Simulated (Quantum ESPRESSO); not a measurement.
System: GaSe, space group R3m (No. 160), 4 atoms in the primitive cell. The cell is scaled at fixed shape and fractional positions. At 26.85 Å³/atom, a = 3.774 Å, c = 26.114 Å (hexagonal axes). Quantum ESPRESSO 7.5; LDA, GBRV 1.5 LDA, no spin polarisation, no spin-orbit coupling, 6×6×6 k mesh, 762 eV cutoff.

At 26.85 Å³/atom the lowest conduction levels at the points plotted lie 1.10 eV (Z), 1.57 eV (F), 1.64 eV (L) and 1.74 eV (Γ) above the valence top at Z.

> How does each level move from 25.23 Å³/atom to 28.46 Å³/atom?

Z falls by 0.49 eV, F falls by 0.16 eV, L stays within 0.03 eV and Γ falls by 0.49 eV. Straight lines against ln V have slopes of −4.1 eV at Z, −1.3 eV at F, −0.1 eV at L and −4.1 eV at Γ. The lowest is the one at Z, over the whole range, so among these points the gap stays direct.

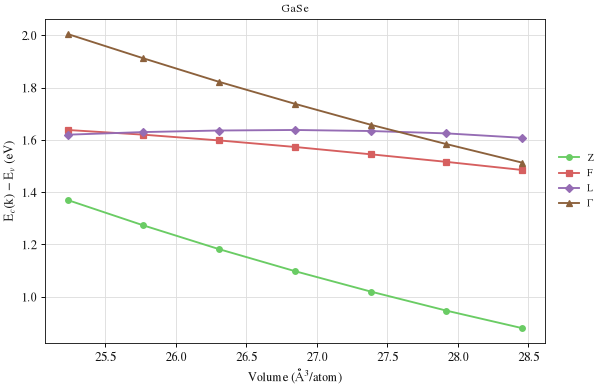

Lowest conduction level at each named k point, counted from the valence-band top at Z. In reduced coordinates of the cell that was run, Z is (0.5, 0.5, 0.5), F is (0.5, 0.5, 0) and L is (0.5, 0, 0).

| volume | Z (eV) | F (eV) | L (eV) | Γ (eV) | pressure (GPa) |
| --- | --- | --- | --- | --- | --- |
| 25.23 Å³/atom | 1.37 | 1.64 | 1.62 | 2.00 | 1.3 |
| 25.77 Å³/atom | 1.27 | 1.62 | 1.63 | 1.91 | 0.0 |
| 26.31 Å³/atom | 1.18 | 1.60 | 1.64 | 1.82 | −1.1 |
| 26.85 Å³/atom | 1.10 | 1.57 | 1.64 | 1.74 | −2.1 |
| 27.38 Å³/atom | 1.02 | 1.54 | 1.63 | 1.66 | −3.1 |
| 27.92 Å³/atom | 0.95 | 1.52 | 1.62 | 1.58 | −3.9 |
| 28.46 Å³/atom | 0.88 | 1.49 | 1.61 | 1.51 | −4.6 |

Spin-orbit coupling is left out, which matters for Se. LDA, GGA and most meta-GGA functionals understate gaps. Most measured crystals of this composition in the Crystallography Open Database have another space group (No. 187).

Run times: 7 timed runs behind this (LDA single point; inputs of 4 atoms) took 3.9 to 6.1 min of wall time each (median 5.7 min), on 2 MPI ranks of Arm Neoverse V2. Launch command: `OMP_NUM_THREADS=1 mpirun -n 2 pw.x -nk 2 -in pw.in > pw.out`. The hosts were shared with other jobs.
